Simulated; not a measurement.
System: Ta$_{2}$CS$_{2}$.

```cif
data_structure
_symmetry_space_group_name_H-M 'P 1'
_symmetry_Int_Tables_number 1
_cell_length_a 3.2487
_cell_length_b 3.2487
_cell_length_c 25.9768
_cell_angle_alpha 90.000
_cell_angle_beta 90.000
_cell_angle_gamma 120.000
_cell_volume 237.42
loop_
_atom_site_label
_atom_site_type_symbol
_atom_site_fract_x
_atom_site_fract_y
_atom_site_fract_z
_atom_site_occupancy
Ta1 Ta 0.33333 0.66667 0.28796 1
Ta2 Ta 0.00000 0.00000 0.62129 1
Ta3 Ta 0.66667 0.33333 0.95462 1
Ta4 Ta 0.33333 0.66667 0.04538 1
Ta5 Ta 0.00000 0.00000 0.37871 1
Ta6 Ta 0.66667 0.33333 0.71204 1
C1 C 0.00000 0.00000 0.00000 1
C2 C 0.66667 0.33333 0.33333 1
C3 C 0.33333 0.66667 0.66667 1
S1 S 0.66667 0.33333 0.10771 1
S2 S 0.33333 0.66667 0.44104 1
S3 S 0.00000 0.00000 0.77438 1
S4 S 0.00000 0.00000 0.22562 1
S5 S 0.66667 0.33333 0.55896 1
S6 S 0.33333 0.66667 0.89229 1
```

Space group R-3m; a cell that goes back to a database of computed crystals (as listed there, or changed since), not necessarily the ambient phase.

Level of theory: DFT PBEsol, scalar-relativistic, plane waves, PAW.

Q: Predict the valence pseudo-density and electron localisation function between the atoms.

A: Ta–C (2.22 Å): the density is about 0.59 e/Å³ at the midpoint; the ELF peaks at about 0.75 in the valence shell of C, 0.7 Å from its nucleus, and is about 0.25 at the midpoint.
Ta–S (2.48 Å): the density is about 0.52 e/Å³ at the midpoint; the ELF peaks at about 0.85 in the valence shell of S, 0.8 Å from its nucleus, and is about 0.45 at the midpoint.
Ta–Ta (3.01 Å): ρ is about 0.28 e/Å³ halfway; the ELF is about 0.30 at the midpoint.

Q: Does the calculation make it a metal, or give it a gap?

A: It has no gap at the Fermi level in this calculation; for some compounds with open d or f shells that is a failure of the functional, or of the magnetic order tried, and not a property.

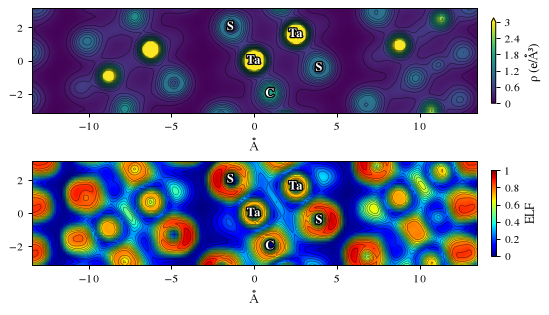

Computed valence pseudo-density and electron localisation function on the (111) plane of the conventional cell, in this order. Atoms just off the plane (Ta, 0.4 Å away, C, 0.5 Å away and S, 0.3 Å away) can leave unmarked features too.

In a PAW calculation such maps are meaningful between the atoms, not at the nuclei.

Run time: the PBEsol single point behind this (5 atoms in its input) took 20 s on 4 threads of Intel Xeon at 2.7 GHz, with a peak memory of 0.95 GiB. The command was `dft run input.yaml --threads 4 --pin off --max-ram 8192MiB --backend cpu --events-out ev --progress --plain --runs-dir out`. The host was shared, and the program was a development build.
